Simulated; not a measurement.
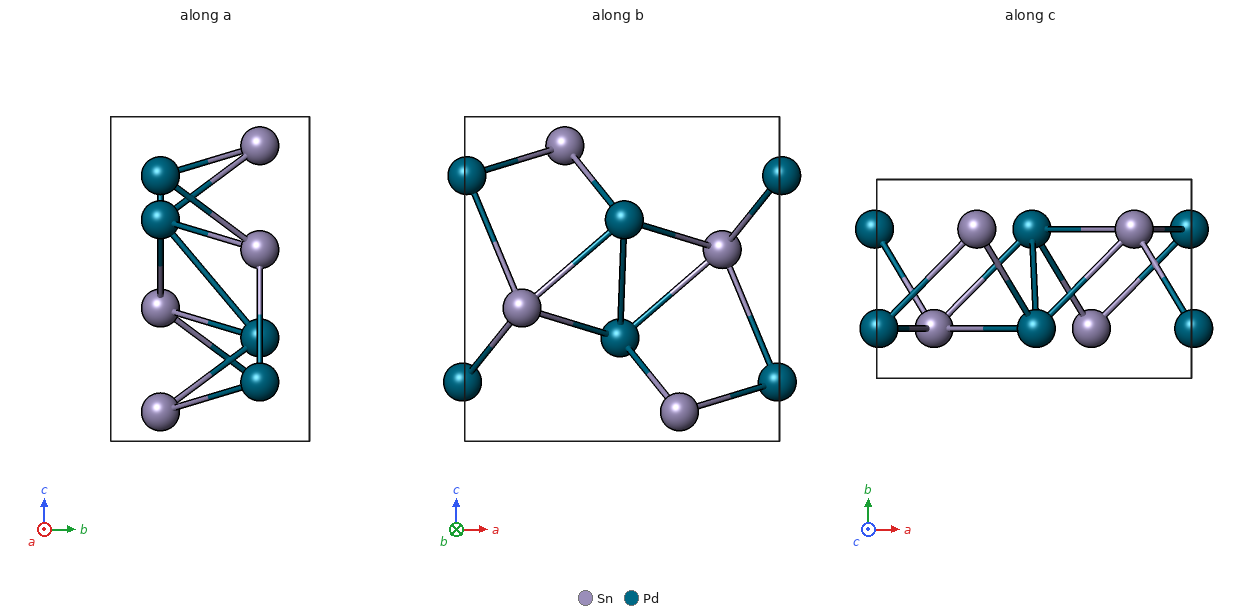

Ball-and-stick drawing of the structure, looking along the a axis, along the b axis and along the c axis. Atoms at the boundary of the conventional unit cell (the box) are drawn once for each face, edge or corner they touch.

Lattice: a = 6.13 Å, b = 3.87 Å, c = 6.32 Å, α = 90.00°, β = 90.00°, γ = 90.00°.

Counted as bonded: Pd–Pd up to 3.01 Å, Pd–Sn up to 2.95 Å (cut-off distances).

> What is the chemical formula?

SnPd. The cell holds 4 Sn, 4 Pd, counting shared atoms by their share.

> What is the Hermann-Mauguin symbol of the space group?

Pnma (No. 62), with Sn on 4c and Pd on 4c.

The structure was taken from a structure as deposited in the Crystallography Open Database. Earlier steps of the study may have refined or changed the cell and positions. It was the input of a calculation with the program.

At this level of theory the cell isn't at rest (compressed, at 7 GPa), so its distances can differ from those at equilibrium, the more so the softer the solid.

Cost: the PBE single point behind this (8 atoms in its input) took 20 s on one thread of Arm Neoverse V2, with a peak memory of 0.57 GiB. Launch command: `dft run input.yaml --threads 1 --pin off --max-ram 2560MiB --backend cpu --events-out ev --progress --plain --runs-dir out`. The host was shared, and the program was a development build.
